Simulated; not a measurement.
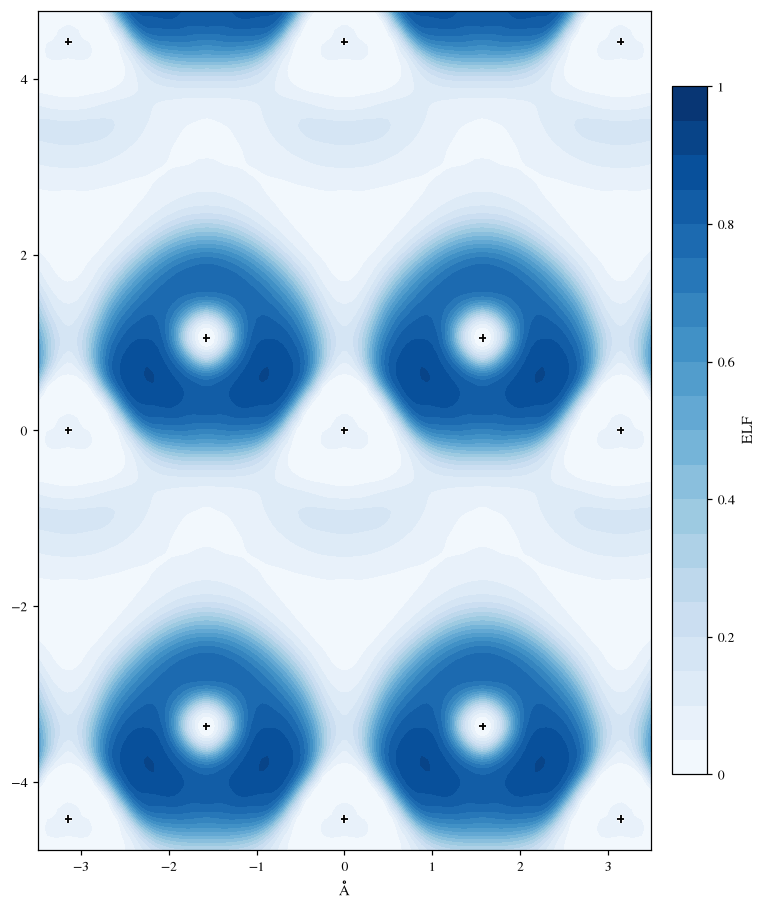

The electron localisation function on a plane through atoms (crosses mark nuclei in the plane).

Level of theory: DFT LDA, scalar-relativistic, plane waves, PAW.

Candidates:
A. AlGaN2, a = 3.14 Å, b = 3.14 Å, c = 8.85 Å, α = 90.00°, β = 90.00°, γ = 90.00°. Space group P-4m2; a cell that goes back to a database of computed crystals (as listed there, or changed since), not necessarily the ambient phase; computed pressure about −5 GPa in this cell.
B. SiO2, a = 4.92 Å, b = 4.97 Å, c = 7.29 Å, α = 90.00°, β = 90.00°, γ = 90.00°. Space group I2₁2₁2₁; changed on purpose from its base cell (strain +0.0100 x Voigt [1, 0, 0, 0, 0, 0], atoms carried along).

> Which candidate gave the map?

Candidate A: AlGaN2 on the (100) plane of the calculation cell, which holds Al and N. Al–N (1.89 Å): the ELF peaks at about 0.90 between the atoms: a shared but strongly polarised pair.

Of two timed runs behind this (LDA single point; inputs of 6 to 8 atoms), the shorter needed 1.8 s of wall time and the longer 11 s, on 1 to 2 threads of Intel Xeon 6975P-C (Granite Rapids). The hosts were shared, and the program was a development build.
